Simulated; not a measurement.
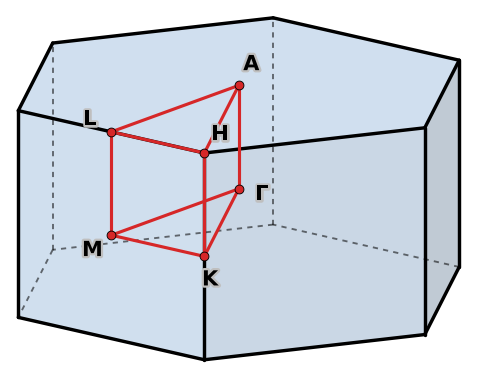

Crystal: GaAs, the geometry relaxed with DFT PBE, scalar-relativistic, plane waves, PAW; the starting structure was generated, so it need not be a known form of this composition. The figure shows the first Brillouin zone with its special points and a band path. Geometry calculated from the standardised cell; symmetry tolerance 0.002 Å.

Labels and path follow the convention of Hinuma et al. (2017), as computed by seekpath.

Question: What lattice type do the shape and the labels point to?

Answer: A primitive hexagonal lattice (hP; extended symbol hP2). The zone is a hexagonal prism in its combinatorial type: 8 faces (6 with 4 edges, 2 with 6 edges), 18 edges, 12 vertices.

Question: In which order does the conventional band path visit the special points?

Answer: Γ–M–K–Γ–A–L–H–A | L–M | H–K

The PBE cell relaxation behind this (4 atoms in its input) took 98 s of wall time on one thread of Intel Xeon Platinum 8488C (Sapphire Rapids), with a peak memory of 0.52 GiB. The host was shared with other jobs. The program was a development build.
